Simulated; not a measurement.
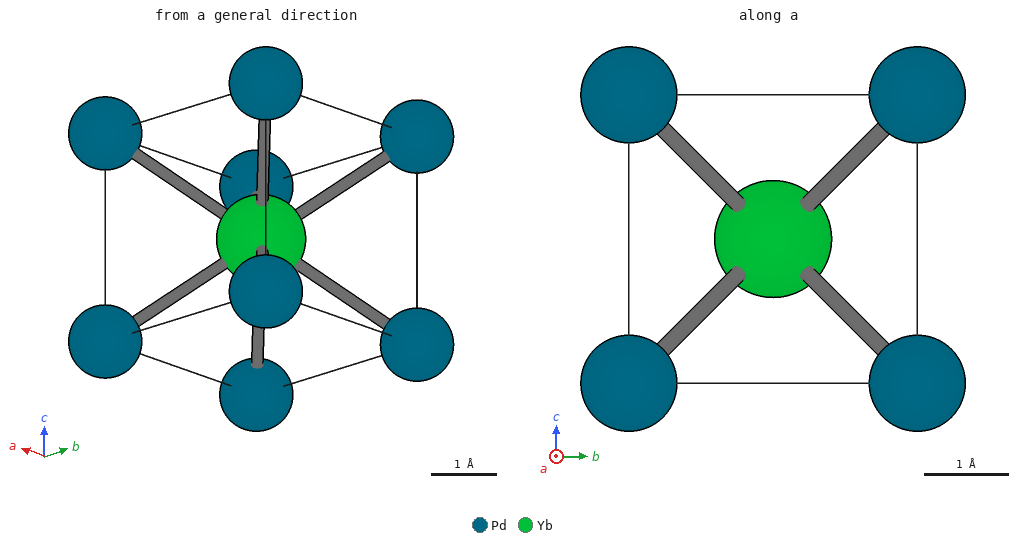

This ball-and-stick model is shown from a general direction and along the a axis. The box is the conventional unit cell; atoms on or close to its faces, edges and corners are drawn wherever they repeat.

Edges and angles: a = 3.440 Å, b = 3.440 Å, c = 3.440 Å, α = 90.00°, β = 90.00°, γ = 90.00°.

Pairs joined by sticks: Pd–Yb up to 3.34 Å (cut-off distances).

**Formula?**

YbPd. The cell holds 1 Yb, 1 Pd, counting shared atoms by their share.

**Give the space group.**

Pm-3m (No. 221), with Pd on 1a and Yb on 1b.

**What is the name of this structure type?**

Caesium chloride (CsCl, B2) type.

It goes back to a structure as deposited in the Crystallography Open Database. An electronic-structure calculation with the program was run on it.

At this level of theory the cell isn't at rest (compressed, at 5 GPa), so its distances can differ from those at equilibrium, the more so the softer the solid.

Time and hardware: the run behind this (2 atoms in its input) took 2.7 s (wall time) on 2 threads (processor not recorded). The program was a development build.
